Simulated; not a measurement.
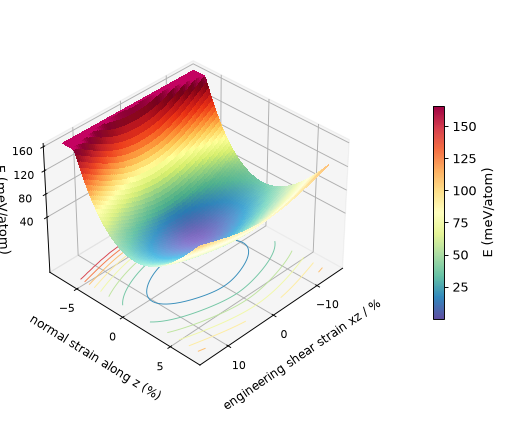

Energy landscape of W₃N₄ (Pm-3m, No. 221; 7 atoms in the cell). The energy is mapped over two homogeneous strains (x, y and z along the cube axes). First axis: engineering shear strain xz. Second axis: normal strain along z. Nothing is relaxed (symmetry fixes all fractional coordinates). The grid has 7 × 7 points; 28 points were computed and 21 follow by symmetry. Points are written as (first, second). Energies are in meV/atom, from the lowest grid point. All numbers below come from DFT LDA, scalar-relativistic, plane waves, PAW. Settings: cutoff 520 eV, k-mesh 10×10×10, gaussian smearing 0.15 eV, no spin polarisation.

In the figure: a relief with its contours projected below, the highest walls cut off. Between grid points the surface is interpolated. 

Summarise what can be read from the map.

The lowest grid point is at (0.0 %, 0.00 %). No other kind of well shows on this grid. The highest grid point, (−14.0 %, −7.00 %), lies 233 meV/atom above the lowest. Round the minimum the two coordinates are nearly uncoupled.

The input of one point:

```yaml
crystal:
  lattice:
    - [4.1570909591, 0.0, 0.0]
    - [0.0, 4.1570909591, 0.0]
    - [0.0, 0.0, 4.1570909591]
  atoms:
    - { symbol: W, position: [0.5, 0.5, 0.0] }
    - { symbol: W, position: [0.0, 0.5, 0.5] }
    - { symbol: W, position: [0.5, 0.0, 0.5] }
    - { symbol: "N", position: [0.5, 0.5, 0.5] }
    - { symbol: "N", position: [0.5, 0.0, 0.0] }
    - { symbol: "N", position: [0.0, 0.5, 0.0] }
    - { symbol: "N", position: [0.0, 0.0, 0.5] }
basis:
  ecutwfc: 520.0
kpoints:
  mp_grid: { grid: [10, 10, 10] }
hamiltonian:
  xc: lda
  pseudopotentials: { kind: paw, paw: { folder: soft_1 } }
scf:
  occupations: { method: gaussian, width: 0.15 }
output:
  forces: true
  stress: true
  eigenvalues: true
  write_density: true
  write_potential: true
  elf: true
  volumetric_format: npy
```

Each point was launched as `dft run input.yaml --threads 4 --pin off --max-ram 8192MiB --backend cpu --events-out ev --progress --plain --runs-dir out`. Time for the 28 points that were run: 14 min on 4 threads of Arm Neoverse N1 (shared host).
